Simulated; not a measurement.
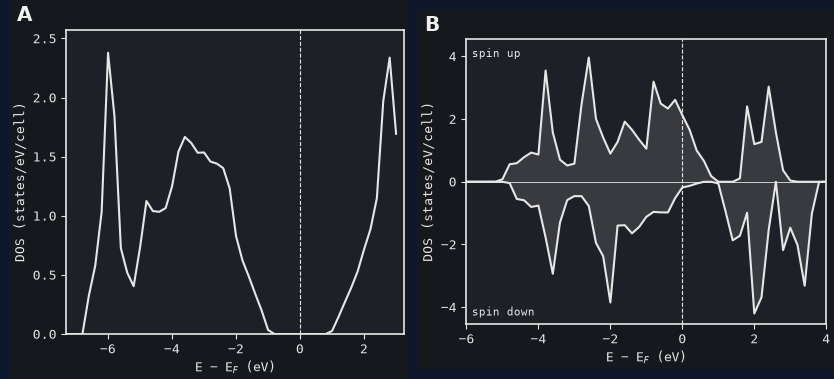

Two computed total densities of states (energies from the Fermi level, put mid-gap where there is a gap).

Question: Match each plot to its system.
1. BeTe, space group F-43m (No. 216), 2 atoms in the cell; PBE, the program
2. CrSe2, space group C2/m (No. 12), 3 atoms in the cell; PBE, the program

Answer: A is 1 (BeTe: gap 1.9 eV, 2 atoms in the cell); B is 2 (CrSe2: metal, 3 atoms in the cell).

Run times: of two timed runs behind this (inputs of 2 to 3 atoms), the shorter took 20 s of wall time and the longer 2.3 min, on one thread (processor not recorded). The program was a development build.
